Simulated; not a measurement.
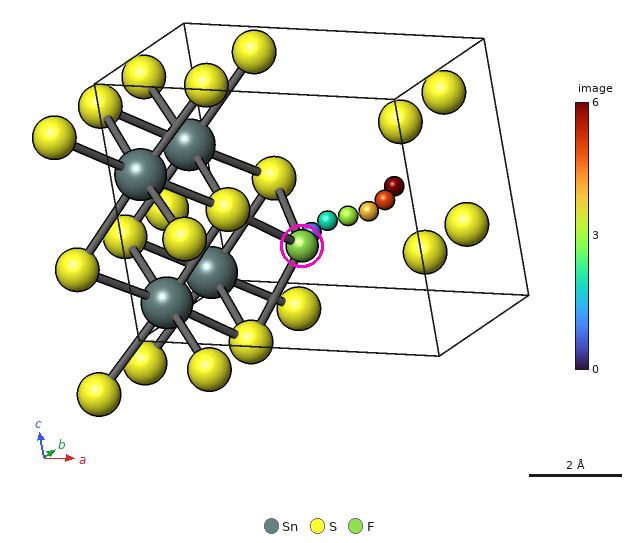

NEB run on a defect cell of composition Sn₄S₈F (cell charge −1) (13 atoms in the cell). Images are numbered from 0 (start) to 6 (end). The start is drawn whole; smaller spheres mark the moving atoms (F) in the later images, joined by lines and coloured by the number of the image. The picture is a ball-and-stick view of the simulation cell (origin moved), seen slightly off an axis. The moving atom is ringed, with any periodic copies. Bonds to atoms that aren't drawn are left out.

All numbers below come from DFT PBE, scalar-relativistic, plane waves, PAW. Settings: plane-wave cutoff 420 eV; k-point mesh 2 × 2 × 2; Gaussian smearing 0.02 eV; 5 movable images; climbing image.

> Describe the path and its energy.

The F atom travels furthest, 2.66 Å from end to end, roughly along [1 2 1], on a path that bends up to 0.23 Å away from the straight line. At the highest image its nearest neighbour (S) is 2.30 Å away, against 2.49 Å at the start, and the surrounding atoms stand up to 0.09 Å off the mean of their end positions. The barrier is about 0.201 eV in both directions, with image 3 at the top; the ends have the same energy. The band converged in 5 iterations, with a climbing image at the top.

Limits of the set-up: the periodic images lie only 6.8 Å apart, so the values are limited by the cell's size; the cell is charged, on a uniform background, and energies carry no finite-size correction.

The run took 110 s on 4 threads of Arm Neoverse V1 (shared host), peak memory 1.6 GiB.
